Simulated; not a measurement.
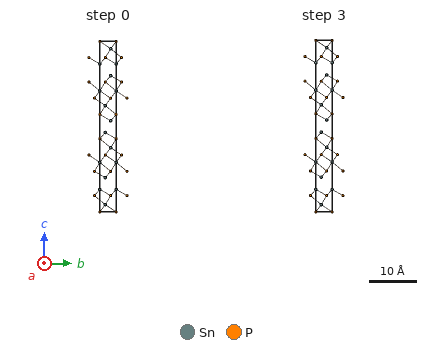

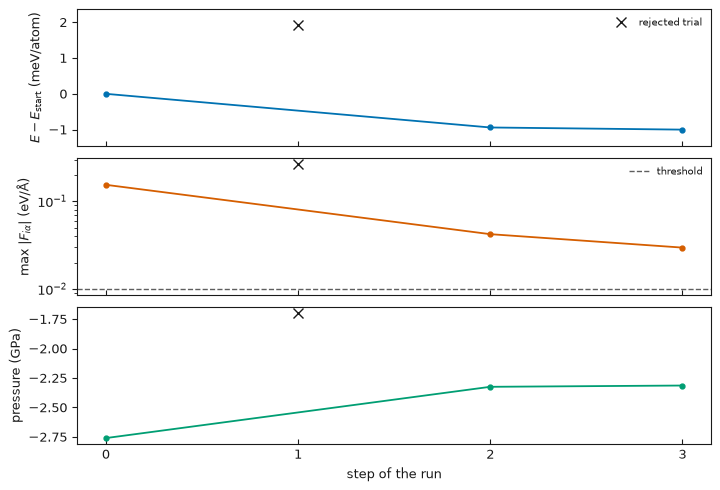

First and last geometry of a relaxation of a crystal of Sn$_{4}$P$_{3}$ (set up in R-3m), with the history of the run. Style: ball-and-stick. Shown: the conventional cell (3 times the calculation's cell), along the a axis. Lengths and directions refer to the drawn axes.

Case: volume × 1.06, shape and atoms relaxed.

The calculation used DFT PBE, scalar-relativistic, plane waves, PAW. Set-up: plane-wave cutoff 420 eV; k-point mesh 12 × 12 × 12; occupations gaussian; smearing width 0.1 eV; no spin polarisation; cell relaxed at fixed volume; force threshold 0.01 eV/Å; at most 30 steps.

Question: Did the run converge, and what did it change?

Answer: The run was cut off at its time limit before the relaxation converged, so the last structure is only a point on the way. After 2 accepted moves (3 points after the start) the energy has fallen by 1.0 meV per atom. Largest force component: 0.15 eV/Å at the start, 0.03 eV/Å at the end. Pressure: −2.76 GPa at the start and −2.31 GPa at the end. The line search rejected the trial step at point 1 of the run, counted from 0. The largest moves relative to the cell, 0.041 Å, are those of Sn atoms. By element the largest moves are Sn 0.041 Å, P 0.015 Å. The drawn cell changes at constant volume: a = b 4.079 → 4.066 Å (−0.3 %), c 36.934 → 37.173 Å (+0.6 %). Near-neighbour distances that change, for instance: P–Sn 2.722 → 2.707 Å, P–Sn 2.841 → 2.830 Å, P–Sn 3.046 → 3.050 Å. The space group stays R-3m (No. 166). Cost: 4.8 min on 2 threads of Arm Neoverse V1 (shared host), peak memory 1.2 GiB.
